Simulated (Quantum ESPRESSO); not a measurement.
**A series of single points on Cr**

System: Cr (Im-3m, 1 atom in the cell).
Method: Kohn-Sham DFT of a periodic cell, rev-vdW-DF2, PseudoDojo 0.4.1 SR PBE standard, spin-polarised (Quantum ESPRESSO 7.5).

The 7 runs differ only in the geometry, by an even scaling of the cell at fixed fractional positions. The structure derives from a Materials Project entry.

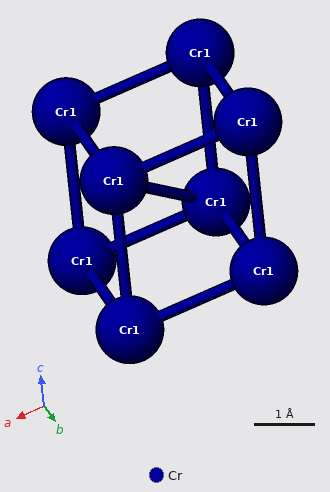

Figure 1. The structure of run 4 (ball-and-stick view of the cell of the calculation, seen at an oblique angle; atoms are numbered from 1 in the order of the input).

**Input of run 4**
```
&CONTROL
  calculation = 'scf'
  prefix = 'pwscf'
  outdir = './tmp'
  pseudo_dir = './pseudo'
  tprnfor = .true.
  tstress = .true.
  disk_io = 'nowf'
/
&SYSTEM
  ibrav = 0
  nat = 1
  ntyp = 1
  ecutwfc = 94
  nbnd = 16
  input_dft = 'vdw-df2-b86r'
  occupations = 'smearing'
  smearing = 'fd'
  degauss = 0.00367493
  nspin = 2
  starting_magnetization(1) = 0.2143
/
&ELECTRONS
  conv_thr = 2d-10
  electron_maxstep = 120
  mixing_beta = 0.3
/
ATOMIC_SPECIES
Cr    51.9961 Cr.upf
CELL_PARAMETERS angstrom
  -1.4844496776    1.4844496776    1.4844496776
   1.4844496776   -1.4844496776    1.4844496776
   1.4844496776    1.4844496776   -1.4844496776
ATOMIC_POSITIONS crystal
Cr     0.0000000000    0.0000000000    0.0000000000
K_POINTS automatic
12 12 12 0 0 0
```

Command:
```bash
OMP_NUM_THREADS=1 pw.x -in pw.in > pw.out
```

Run 3 differs from it as follows:
```diff
-  -1.4844496776    1.4844496776    1.4844496776
-   1.4844496776   -1.4844496776    1.4844496776
-   1.4844496776    1.4844496776   -1.4844496776
+  -1.4744866279    1.4744866279    1.4744866279
+   1.4744866279   -1.4744866279    1.4744866279
+   1.4744866279    1.4744866279   -1.4744866279
```

**Results, with one run withheld**

| run | volume per atom (Å³) | free energy per atom, from the lowest run given (meV) | pressure (GPa) |
| --- | --- | --- | --- |
| 1 | 12.299 | 0.00 | −19.09 |
| 2 | 12.561 | 34.17 | −22.81 |
| 3 | 12.823 | ? | ? |
| 4 | 13.084 | 119.05 | −29.01 |
| 5 | 13.346 | 168.44 | −31.56 |
| 6 | 13.608 | 221.78 | −33.80 |
| 7 | 13.870 | 278.54 | −35.77 |

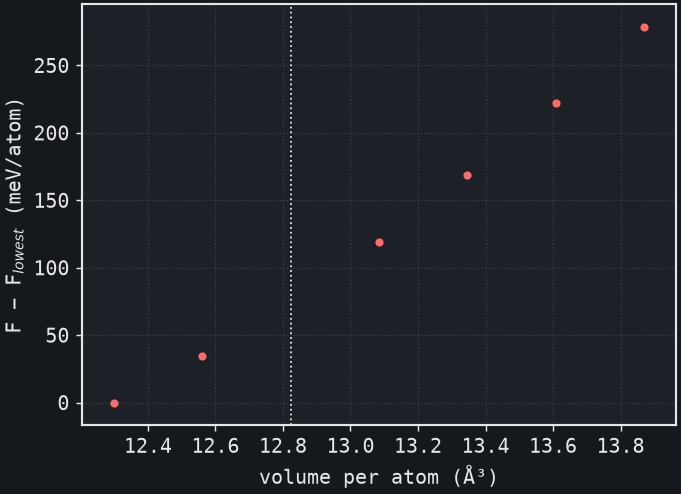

Figure 2. Free energy per atom of the runs given; the dotted line marks run 3.

Estimate the energy of run 3 from the others.

A cubic polynomial in V^(−2/3) (the Birch–Murnaghan form), fitted to the 6 runs given, misses them by at most 0.04 meV per atom. With x = V^(−2/3) − 0.17987 Å⁻², it reads F = 123.5 − 19921 x + 5.196e+05 x² + 8.0286e+05 x³ (meV per atom). At run 3 it gives 74.16 meV per atom, and the run itself gives 74.09. The slope of the fit gives a pressure −dF/dV of −26.06 GPa there, and the run prints −26.11 GPa. The two needn't agree exactly: the fit is approximate, and the printed stress carries an error of its own. The fit has no minimum inside this range.

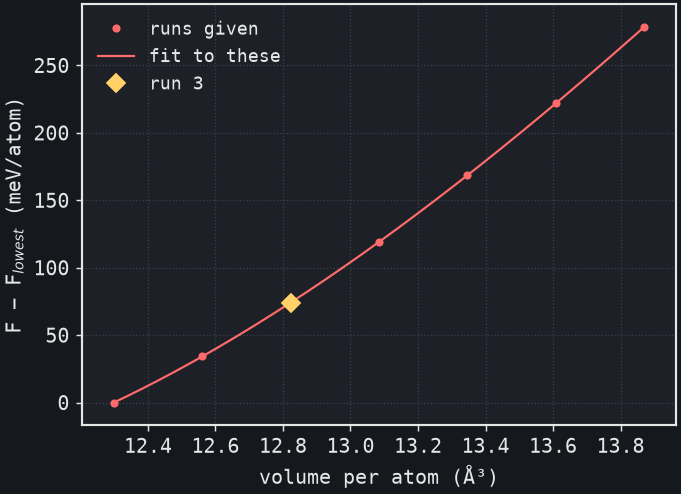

Figure 3. The fit and the withheld run.

**Some lines of the output (run 3)**
```
[...]
     total energy              =    -178.00493934 Ry
     total energy              =    -178.00769347 Ry
     total energy              =    -178.00795889 Ry
     total energy              =    -178.00805423 Ry
     total energy              =    -178.00804649 Ry
     total energy              =    -178.00806663 Ry
     total energy              =    -178.00806965 Ry
     total energy              =    -178.00806978 Ry
     total energy              =    -178.00806979 Ry
     the Fermi energy is    17.2663 ev
!    total energy              =    -178.00806979 Ry
     The total energy is F=E-TS. E is the sum of the following terms:
     Computing stress (Cartesian axis) and pressure
          total   stress  (Ry/bohr**3)                   (kbar)     P=     -261.10
```

Notes: Further notes kept with the run: potentials made for another functional. Points of doubt noted for this run: potentials made for another functional.

Run times: 7 timed runs behind this (rev-vdW-DF2 single point) took 92 s to 1.7 min of wall time each (median 96 s), on one thread of Arm Neoverse V2. The hosts were shared with other jobs.
